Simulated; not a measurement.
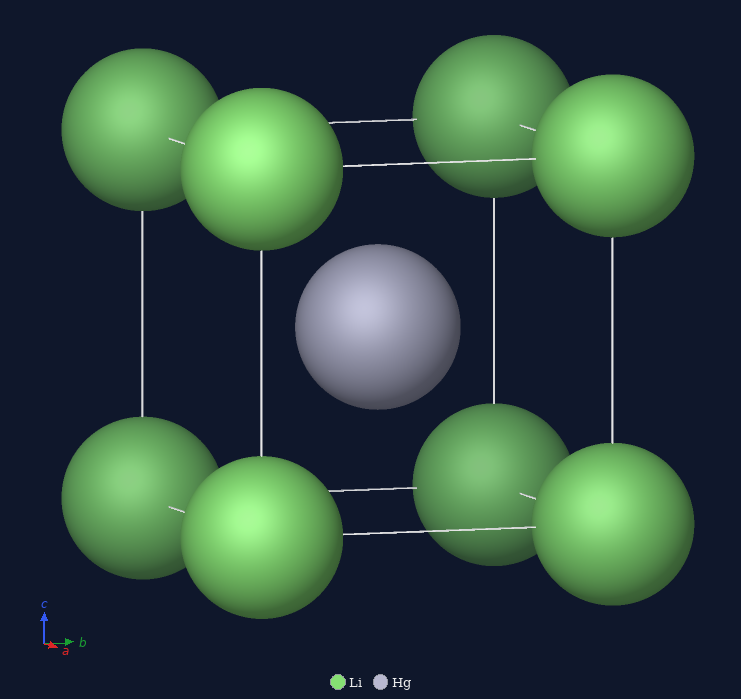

Drawn in the spheres-only manner and seen slightly off an axis. The conventional unit cell is outlined; an atom on or near a face, edge or corner is repeated at each equivalent position.

Cell dimensions are a = 3.34 Å, b = 3.34 Å, c = 3.34 Å, α = 90.00°, β = 90.00°, γ = 90.00°.

Work out the formula from the picture.

Answer. LiHg. The cell holds 1 Li, 1 Hg, counting shared atoms by their share.

Identify the space group.

Answer. Pm-3m (No. 221), with Li on 1a and Hg on 1b.

To which structure type does it belong?

Answer. Caesium chloride (CsCl, B2) type.

The initial geometry was a structure as deposited in the Crystallography Open Database. It is drawn as it came out of a relaxation with DFT PBE, scalar-relativistic, plane waves, PAW.

The PBE cell relaxation behind this (2 atoms in its input) took 10 s (wall time) on one thread of Intel Xeon 6975P-C (Granite Rapids), with a peak memory of 0.42 GiB. The host was shared, and the program was a development build.
